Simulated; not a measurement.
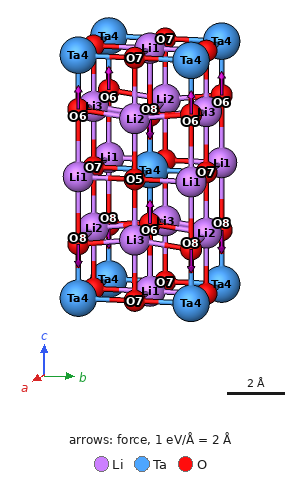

Starting geometry of crystalline Li3TaO4 (set up in I4/mmm) with the computed forces as purple arrows. The picture is a ball-and-stick view of the conventional cell (2 times the calculation's cell), seen slightly off an axis. Lengths and directions refer to the drawn axes.

Computed with DFT PBEsol, scalar-relativistic, plane waves, PAW. Settings: plane-wave cutoff 420 eV; k-point mesh 10 × 10 × 10; occupations gaussian; smearing width 0.02 eV; no spin polarisation; cell and atoms relaxed; force threshold 0.005 eV/Å; at most 80 steps.

What follows when this structure is relaxed?

It isn't relaxed: the largest force vector, on O atoms, is 0.44 eV/Å. Measured relative to the changing cell, the final displacements run against the starting forces (cosine between the two patterns −1.00). The energy falls by 7.0 meV per atom in 5 accepted moves (7 points after the start). Largest force component: 0.44 eV/Å at the start, 0.0016 eV/Å at the end. The pressure goes from −6.28 to −0.02 GPa. The SCF was repeated twice at an unchanged geometry on a basis and grid sized afresh for the cell, which shifted the energy by 1.4 meV per atom at most. The largest moves relative to the cell, 0.031 Å, are those of O6 and O8. O8 goes along +c. Li and Ta stay in place. Cell: a = b 4.130 → 4.085 Å (−1.1 %), c 8.718 → 8.506 Å (−2.4 %). Volume −4.5 %. Some distances before and after: Li1–O6 2.422 → 2.333 Å, Li2–Ta4 3.002 → 2.948 Å, Li2–O5 2.179 → 2.126 Å, Li1–Ta4 2.920 → 2.888 Å. The space group stays I4/mmm (No. 139).

A run of the PBEsol cell relaxation behind this (8 atoms in its input) needed 58 s of wall time on 2 threads of Arm Neoverse V2, with a peak memory of 0.5 GiB. Command: `dft run input.yaml --threads 2 --pin off --max-ram 5120MiB --backend cpu --events-out ev --progress --plain --runs-dir out`. The host was shared, and the program was a development build.
